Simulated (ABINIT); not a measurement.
**Run report: LuSb, phonon bands calculation (part 2 of 4)**

Continued. System: LuSb (Fm-3m, 2 atoms in the cell). Method: Kohn-Sham DFT of a periodic cell, LDA, JTH PAW LDA v2.0, no spin polarisation (ABINIT 10.8.3); cutoff 625.86 eV, 4×4×4 k-mesh, fermi-dirac of 0.05 eV. The structure derives from a Materials Project entry.

Geometry of the input (Å; fractional positions):
```
0.0000  2.9636  2.9636
2.9636  0.0000  2.9636
2.9636  2.9636  0.0000
Lu 0.0000  0.0000  0.0000
Sb 0.5000  0.5000  0.5000
```

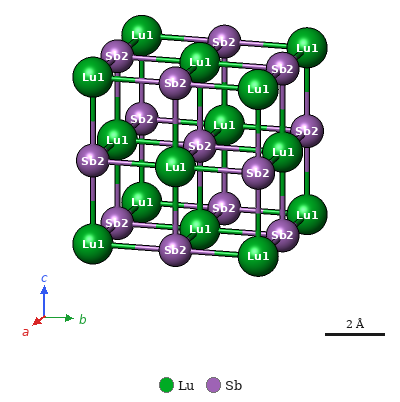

**Figure 1.** The structure (ball-and-stick view of the cell 4 times as large as that of the calculation, set on its symmetry axes, seen slightly off an axis; atoms are numbered from 1 in the order of the input). An atom can appear more than once, as a periodic image.

Output, continued:
```
 cartesian forces (eV/Angstrom) at end:
    1     -0.00000000000000    -0.00000000000000    -0.00000000000000
    2     -0.00000000000000    -0.00000000000000    -0.00000000000000
 frms,max,avg= 0.0000000E+00 0.0000000E+00   0.000E+00  0.000E+00  0.000E+00 e/A
 length scales=  7.920103134433  7.920103134433  7.920103134433 bohr
              =  4.191138083900  4.191138083900  4.191138083900 angstroms
 Fermi (or HOMO) energy (hartree) =   0.27160   Average Vxc (hartree)=  -0.37672
 Eigenvalues (hartree) for nkpt=  10  k points:
 kpt#   1, nband= 28, wtk=  0.09375, kpt= -0.1250 -0.2500  0.0000 (reduced coord)
  -1.80233   -0.76298   -0.76155   -0.75974   -0.75960   -0.75958   -0.72516   -0.72402
  -0.72266   -0.10200    0.08003    0.08056    0.08077    0.08112    0.08171    0.08184
   0.08202    0.18132    0.23284    0.24493    0.30756    0.35523    0.36805    0.41058
   0.43475    0.53351    0.58148    0.59237
      occupation numbers for kpt#   1
   2.00000    2.00000    2.00000    2.00000    2.00000    2.00000    2.00000    2.00000
   2.00000    2.00000    2.00000    2.00000    2.00000    2.00000    2.00000    2.00000
   2.00000    2.00000    2.00000    2.00000    0.00000    0.00000    0.00000    0.00000
   0.00000    0.00000    0.00000    0.00000
 prteigrs : prtvol=0 or 1, do not print more k-points.

--- !EnergyTerms
iteration_state     : {dtset: 1, }
comment             : Components of total free energy in Hartree
kinetic             :  1.85439611762412E+01
hartree             :  9.18215201018573E+01
xc                  : -8.00182510543041E+00
Ewald energy        : -2.10452255587498E+02
psp_core            :  1.11161529820710E+01
local_psp           : -2.36231085520311E+02
PAW spherical_terms : -2.77921076557406E+01
internal            : -3.60995639608811E+02
'-kT*entropy'       : -2.12347812048326E-04
total_energy        : -3.60995851956623E+02
total_energy_eV     : -9.82319756078864E+03
...

--- !EnergyTermsDC
iteration_state     : {dtset: 1, }
comment             : '"Double-counting" decomposition of free energy'
band_energy         : -1.34693516809766E+01
Ewald energy        : -2.10452255587498E+02
psp_core            :  1.11161529820710E+01
xc_dc               : -8.97544926108523E+01
PAW spherical_terms : -5.84356927123017E+01
internal            : -3.60995639609558E+02
'-kT*entropy'       : -2.12347812048326E-04
total_energy_dc     : -3.60995851957370E+02
total_energy_dc_eV  : -9.82319756080896E+03
...

--- !EnergyTermsWithPAWCore
iteration_state     : {dtset: 1, }
comment             : 'Components of total free energy, including PAW core contributions'
Total energy        : -2.10309327002449E+04
Total energy DC     : -2.10309327002457E+04
Total energy (eV)   : -5.72280832819597E+05
Total energy DC (eV): -5.72280832819618E+05
...

 Cartesian components of stress tensor (hartree/bohr^3)
  sigma(1 1)= -1.02214066E-05  sigma(3 2)=  0.00000000E+00
  sigma(2 2)= -1.02214066E-05  sigma(3 1)=  0.00000000E+00
  sigma(3 3)= -1.02214066E-05  sigma(2 1)=  0.00000000E+00

-Cartesian components of stress tensor (GPa)         [Pressure=  3.0072E-01 GPa]
- sigma(1 1)= -3.00724165E-01  sigma(3 2)=  0.00000000E+00
- sigma(2 2)= -3.00724165E-01  sigma(3 1)=  0.00000000E+00
- sigma(3 3)= -3.00724165E-01  sigma(2 1)=  0.00000000E+00

================================================================================
== DATASET  2 ==================================================================

--- !DatasetInfo
iteration_state: {dtset: 2, }
dimensions: {natom: 2, nkpt: 128, mband: 28, nsppol: 1, nspinor: 1, nspden: 1, mpw: 1868, }
cutoff_energies: {ecut:  23.0, pawecutdg:  45.0, }
electrons: {nelect:   4.00000000E+01, charge:   0.00000000E+00, occopt:   3.00000000E+00, tsmear:   1.83746611E-03, }
meta: {optdriver: 1, rfphon: 1, }
...

 mkfilename : getwfk/=0, take file _WFK from output of DATASET   1.

 Exchange-correlation functional for the present dataset will be:
  LDA: Perdew-Wang 92 LSD fit to Ceperley-Alder data - ixc=7
  J.P.Perdew and Y.Wang, PRB 45, 13244 (1992)

 Real(R)+Recip(G) space primitive vectors, cartesian coordinates (Bohr,Bohr^-1):
 R(1)=  0.0000000  5.6003586  5.6003586  G(1)= -0.0892800  0.0892800  0.0892800
 R(2)=  5.6003586  0.0000000  5.6003586  G(2)=  0.0892800 -0.0892800  0.0892800
 R(3)=  5.6003586  5.6003586  0.0000000  G(3)=  0.0892800  0.0892800 -0.0892800
 Unit cell volume ucvol=  3.5129948E+02 bohr^3
 Angles (23,13,12)=  6.00000000E+01  6.00000000E+01  6.00000000E+01 degrees
 setup1 : take into account q-point for computing boxcut.

 Coarse grid specifications (used for wave-functions):

 getcut: wavevector=  0.0000  0.0000  0.0000  ngfft=  36  36  36
         ecut(hartree)=     23.000   => boxcut(ratio)=   2.10544

 Fine grid specifications (used for densities):

 getcut: wavevector=  0.0000  0.0000  0.0000  ngfft=  48  48  48
         ecut(hartree)=     45.000   => boxcut(ratio)=   2.00696
--------------------------------------------------------------------------------

 ==>  initialize data related to q vector <==

 The list of irreducible perturbations for this q vector is:
    1)    idir= 1    ipert=   1
    2)    idir= 1    ipert=   2

================================================================================

 The perturbation idir=   2  ipert=   1 is
 symmetric of a previously calculated perturbation.
 So, its SCF calculation is not needed.

 The perturbation idir=   3  ipert=   1 is
 symmetric of a previously calculated perturbation.
 So, its SCF calculation is not needed.

 The perturbation idir=   2  ipert=   2 is
 symmetric of a previously calculated perturbation.
 So, its SCF calculation is not needed.

 The perturbation idir=   3  ipert=   2 is
 symmetric of a previously calculated perturbation.
 So, its SCF calculation is not needed.

--------------------------------------------------------------------------------
 Perturbation wavevector (in red.coord.)   0.000000  0.000000  0.000000
 Perturbation : displacement of atom   1   along direction   1
 Found     4 symmetries that leave the perturbation invariant.
 symkpt : the number of k-points, thanks to the symmetries,
 is reduced to    40 .

--------------------------------------------------------------------------------

--------------------------------------------------------------------------------

 dfpt_looppert : total number of electrons, from k and k+q
  fully or partially occupied states are    4.000000E+01 and    4.000000E+01.
 Initialisation of the first-order wave-functions :
  ireadwf=   0

--- !BeginCycle
iteration_state: {dtset: 2, }
solver: {iscf: 7, nstep: 80, nline: 4, wfoptalg: 10, }
tolerances: {tolvrs: 1.00E-08, }
...

     iter   2DEtotal(Ha)        deltaE(Ha) residm    vres2
-ETOT  1   14989.803193185      1.253E+04 1.162E+02 6.025E+07
 ETOT  2   318.54385506639     -1.467E+04 5.816E+01 2.774E+05
 ETOT  3   41.371610780387     -2.772E+02 3.310E+00 2.201E+05
 ETOT  4   6.3502749089368     -3.502E+01 1.166E+00 8.332E+03
 ETOT  5   4.0019592996016     -2.348E+00 6.453E-02 2.243E+02
 ETOT  6   3.9066273628998     -9.533E-02 9.457E-03 2.690E+01
 ETOT  7   3.8966550548686     -9.972E-03 7.691E-04 4.314E+00
 ETOT  8   3.8954727015645     -1.182E-03 2.079E-04 2.930E-01
 ETOT  9   3.8953917835035     -8.092E-05 2.619E-05 1.586E-04
 ETOT 10   3.8953913879888     -3.955E-07 6.773E-06 2.125E-04
 ETOT 11   3.8953913182751     -6.971E-08 7.796E-07 1.162E-05
 ETOT 12   3.8953913131938     -5.081E-09 2.074E-07 5.224E-07
 ETOT 13   3.8953913128746     -3.197E-10 2.394E-08 2.890E-08
 ETOT 14   3.8953913130192      1.442E-10 6.374E-09 4.098E-10

 At SCF step   14       vres2   =  4.10E-10 < tolvrs=  1.00E-08 =>converged.
================================================================================

 ----iterations are completed or convergence reached----

 Mean square residual over all n,k,spin=   77.531E-13; max=  63.737E-10

 2DEtotal=    0.3895391313E+01 Ha. Also 2DEtotal=    0.105998997598E+03 eV
    (2DErelax=   -2.4558638530E+03 Ha. 2DEnonrelax=    2.4597592443E+03 Ha)
    (  non-var. 2DEtotal :    3.8954262426E+00 Ha)

--------------------------------------------------------------------------------
 Perturbation wavevector (in red.coord.)   0.000000  0.000000  0.000000
 Perturbation : displacement of atom   2   along direction   1
 Found     4 symmetries that leave the perturbation invariant.
 symkpt : the number of k-points, thanks to the symmetries,
 is reduced to    40 .

--------------------------------------------------------------------------------

--------------------------------------------------------------------------------

 dfpt_looppert : total number of electrons, from k and k+q
  fully or partially occupied states are    4.000000E+01 and    4.000000E+01.
 Initialisation of the first-order wave-functions :
  ireadwf=   0

--- !BeginCycle
iteration_state: {dtset: 2, }
solver: {iscf: 7, nstep: 80, nline: 4, wfoptalg: 10, }
tolerances: {tolvrs: 1.00E-08, }
...

     iter   2DEtotal(Ha)        deltaE(Ha) residm    vres2
-ETOT  1   1454.9411800638      2.939E+03 1.884E+01 9.463E+06
 ETOT  2   135.66089023223     -1.319E+03 4.502E+00 8.182E+05
 ETOT  3   4.4661176816602     -1.312E+02 3.414E+00 1.548E+03
 ETOT  4   3.8450572689620     -6.211E-01 1.693E-01 1.877E+02
 ETOT  5   3.8016475328671     -4.341E-02 1.249E-02 1.623E+01
 ETOT  6   3.7945940436579     -7.053E-03 3.574E-03 1.373E+00
 ETOT  7   3.7943581982657     -2.358E-04 8.639E-05 1.641E-02
 ETOT  8   3.7943327965335     -2.540E-05 2.548E-05 2.217E-02
 ETOT  9   3.7943273559180     -5.441E-06 9.250E-07 1.836E-04
 ETOT 10   3.7943272352726     -1.206E-07 3.991E-07 1.395E-05
 ETOT 11   3.7943272309652     -4.308E-09 2.185E-08 6.051E-07
 ETOT 12   3.7943272307105     -2.542E-10 9.003E-09 9.320E-08
 ETOT 13   3.7943272305614     -1.492E-10 5.065E-10 9.930E-09

 At SCF step   13       vres2   =  9.93E-09 < tolvrs=  1.00E-08 =>converged.
================================================================================

 ----iterations are completed or convergence reached----

 Mean square residual over all n,k,spin=   11.955E-13; max=  50.647E-11

 2DEtotal=    0.3794327231E+01 Ha. Also 2DEtotal=    0.103248903814E+03 eV
    (2DErelax=    1.4881202564E+03 Ha. 2DEnonrelax=   -1.4843259292E+03 Ha)
    (  non-var. 2DEtotal :    3.7943204787E+00 Ha)

================================================================================

 ---- first-order wavefunction calculations are completed ----

 ==> Compute Derivative Database <==

  Dynamical matrix, in cartesian coordinates,
   if specified in the inputs, asr has been imposed
     j1       j2             matrix element
  dir pert dir pert     real part    imaginary part

   1    1   1    1         0.0605300931         0.0000000000
   1    1   1    2        -0.0605300931         0.0000000000

   2    1   2    1         0.0605300931         0.0000000000
   2    1   2    2        -0.0605300931         0.0000000000

   3    1   3    1         0.0605300931         0.0000000000
   3    1   3    2        -0.0605300931         0.0000000000

   1    2   1    1        -0.0605307941         0.0000000000
   1    2   1    2         0.0605307941         0.0000000000

   2    2   2    1        -0.0605307941         0.0000000000
   2    2   2    2         0.0605307941         0.0000000000

   3    2   3    1        -0.0605307941         0.0000000000
   3    2   3    2         0.0605307941         0.0000000000

  Phonon wavevector (reduced coordinates) :  0.00000  0.00000  0.00000
 Phonon energies in Hartree :
   0.000000E+00  0.000000E+00  0.000000E+00  6.800841E-04  6.800841E-04
   6.800841E-04
 Phonon frequencies in cm-1    :
   0.000000E+00  0.000000E+00  0.000000E+00  1.492612E+02  1.492612E+02
   1.492612E+02

================================================================================
== DATASET  3 ==================================================================

--- !DatasetInfo
iteration_state: {dtset: 3, }
dimensions: {natom: 2, nkpt: 256, mband: 28, nsppol: 1, nspinor: 1, nspden: 1, mpw: 1868, }
cutoff_energies: {ecut:  23.0, pawecutdg:  45.0, }
electrons: {nelect:   4.00000000E+01, charge:   0.00000000E+00, occopt:   3.00000000E+00, tsmear:   1.83746611E-03, }
meta: {optdriver: 1, rfphon: 1, }
...

 mkfilename : getwfk/=0, take file _WFK from output of DATASET   1.

 Exchange-correlation functional for the present dataset will be:
  LDA: Perdew-Wang 92 LSD fit to Ceperley-Alder data - ixc=7
  J.P.Perdew and Y.Wang, PRB 45, 13244 (1992)

 Real(R)+Recip(G) space primitive vectors, cartesian coordinates (Bohr,Bohr^-1):
 R(1)=  0.0000000  5.6003586  5.6003586  G(1)= -0.0892800  0.0892800  0.0892800
 R(2)=  5.6003586  0.0000000  5.6003586  G(2)=  0.0892800 -0.0892800  0.0892800
 R(3)=  5.6003586  5.6003586  0.0000000  G(3)=  0.0892800  0.0892800 -0.0892800
 Unit cell volume ucvol=  3.5129948E+02 bohr^3
 Angles (23,13,12)=  6.00000000E+01  6.00000000E+01  6.00000000E+01 degrees
 setup1 : take into account q-point for computing boxcut.

 Coarse grid specifications (used for wave-functions):

 getcut: wavevector=  0.5000  0.0000  0.0000  ngfft=  36  36  36
         ecut(hartree)=     23.000   => boxcut(ratio)=   2.04737

 Fine grid specifications (used for densities):

 getcut: wavevector=  0.5000  0.0000  0.0000  ngfft=  50  50  50
         ecut(hartree)=     45.000   => boxcut(ratio)=   2.04899
--------------------------------------------------------------------------------

 ==>  initialize data related to q vector <==

 The list of irreducible perturbations for this q vector is:
    1)    idir= 1    ipert=   1
    2)    idir= 2    ipert=   1
    3)    idir= 1    ipert=   2
    4)    idir= 2    ipert=   2

================================================================================

 The perturbation idir=   3  ipert=   1 is
 symmetric of a previously calculated perturbation.
 So, its SCF calculation is not needed.

 The perturbation idir=   3  ipert=   2 is
 symmetric of a previously calculated perturbation.
 So, its SCF calculation is not needed.

--------------------------------------------------------------------------------
 Perturbation wavevector (in red.coord.)   0.500000  0.000000  0.000000
 Perturbation : displacement of atom   1   along direction   1
 Found     2 symmetries that leave the perturbation invariant.
 symkpt : the number of k-points, thanks to the symmetries,
 is reduced to   144 .

--------------------------------------------------------------------------------

--------------------------------------------------------------------------------

 dfpt_looppert : total number of electrons, from k and k+q
  fully or partially occupied states are    4.000000E+01 and    4.000000E+01.
 Initialisation of the first-order wave-functions :
  ireadwf=   0

--- !BeginCycle
iteration_state: {dtset: 3, }
solver: {iscf: 7, nstep: 80, nline: 4, wfoptalg: 10, }
tolerances: {tolvrs: 1.00E-08, }
...

     iter   2DEtotal(Ha)        deltaE(Ha) residm    vres2
-ETOT  1   33947.169841409      3.140E+04 3.289E+02 5.166E+08
 ETOT  2   1201.1026388503     -3.275E+04 1.519E+02 2.377E+07
 ETOT  3   555.06412044047     -6.460E+02 1.570E+01 1.340E+07
 ETOT  4   15.383836299563     -5.397E+02 1.993E+01 6.323E+04
 ETOT  5   6.2865184881615     -9.097E+00 1.276E+00 6.019E+03
 ETOT  6   5.7610688666222     -5.254E-01 4.287E-01 6.339E+02
 ETOT  7   5.7059216867868     -5.515E-02 2.498E-02 3.263E+00
 ETOT  8   5.7052674411510     -6.542E-04 1.072E-02 3.770E-01
 ETOT  9   5.7051405783253     -1.269E-04 6.067E-04 4.051E-02
 ETOT 10   5.7051359073533     -4.671E-06 2.807E-04 1.614E-03
 ETOT 11   5.7051355778607     -3.295E-07 1.585E-05 2.345E-04
 ETOT 12   5.7051355364723     -4.139E-08 7.490E-06 1.158E-05
 ETOT 13   5.7051355346897     -1.783E-09 4.204E-07 9.413E-07
 ETOT 14   5.7051355346888     -9.095E-13 1.992E-07 5.350E-07
 ETOT 15   5.7051355344269     -2.619E-10 1.122E-08 5.302E-08
 ETOT 16   5.7051355342604     -1.669E-10 5.320E-09 7.466E-10

 At SCF step   16       vres2   =  7.47E-10 < tolvrs=  1.00E-08 =>converged.
================================================================================

 ----iterations are completed or convergence reached----

 Mean square residual over all n,k,spin=   48.531E-13; max=  53.195E-10

 2DEtotal=    0.5705135534E+01 Ha. Also 2DEtotal=    0.155244646608E+03 eV
    (2DErelax=   -2.5423420144E+03 Ha. 2DEnonrelax=    2.5480471500E+03 Ha)
    (  non-var. 2DEtotal :    5.7054820915E+00 Ha)

--------------------------------------------------------------------------------
 Perturbation wavevector (in red.coord.)   0.500000  0.000000  0.000000
 Perturbation : displacement of atom   1   along direction   2
 The set of symmetries contains only one element for this perturbation.
 symkpt : not enough symmetry to change the number of k points.

--------------------------------------------------------------------------------

--------------------------------------------------------------------------------
```

Timing: the ABINIT run behind this took 24 min on 4 MPI ranks of Intel Xeon Platinum 8259CL (Skylake/Cascade Lake). The host was shared with other jobs, which can slow a run.
